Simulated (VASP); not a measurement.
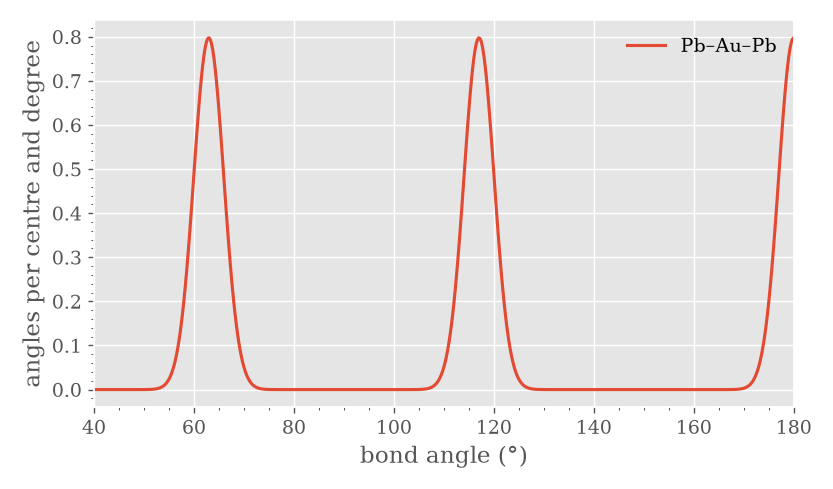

Bond-angle distributions computed from the structure of PbAu2; each angle is a Gaussian of σ = 3.0°. Bonds counted: Au–Pb up to 3.44 Å. Basis of the simulation: the geometry relaxed with VASP Kohn-Sham DFT of a periodic cell, revPBE, VASP PAW PBE potentials, recommended in VASP 6.6.1.

### Where do the angles cluster?

Pb–Au–Pb: 63° (6 per centre); 117° (6 per centre); 180° (3 per centre)

The structure has space group Fd-3m (No. 227); other forms of this composition would give other results.

Run time: the revPBE cell relaxation behind this (6 atoms in its input) took 14 min of wall time on one MPI rank of Intel Xeon Platinum 8259CL (Skylake/Cascade Lake). The host was shared with other jobs.
